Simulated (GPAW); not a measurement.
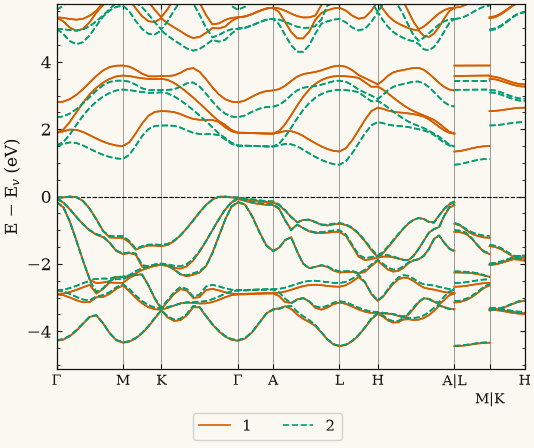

Band structures of CdI2-type ZrS₂, space group P-3m1, 3 atoms in the cell (a = 3.691 Å, c = 6.041 Å (hexagonal axes)), by two methods on the same cell. Each is counted from its own valence-band top.

**Which curve is which? The methods: SOGGA+SOC, r2SCAN+SOC.**

1 is r2SCAN+SOC; 2 is SOGGA+SOC. r2SCAN+SOC gives a gap of 1.34 eV along the path and SOGGA+SOC gives a gap of 0.94 eV along the path.

Settings. r2SCAN+SOC: GPAW PAW data sets (gpaw-data 1.2.1), spin-orbit coupling, no magnetisation, 6×6×4 k mesh, 600 eV cutoff, Fermi-Dirac smearing of 0.05 eV (GPAW 26.7.0). SOGGA+SOC: PAW data sets generated in the run's folder for this functional, spin-orbit coupling, no magnetisation, 6×6×3 k mesh, 600 eV cutoff, Fermi-Dirac smearing of 0.05 eV (GPAW).

Spin-orbit coupling was added after a scalar SCF, so levels and gaps hold it while energy, forces, pressure and moments don't. This program's spin-orbit splittings come out too wide for heavy elements. LDA, GGA and most meta-GGA functionals understate gaps. The cell is a database's computed one. r2SCAN+SOC: the PAW data sets were made with another functional.

Wall times with 3 atoms in the input: SOGGA band structure, 73 s; r2SCAN band structure, 4.2 min. They ran on one thread of Arm Neoverse V2. This isn't a like-for-like benchmark. The hosts were shared with other jobs.
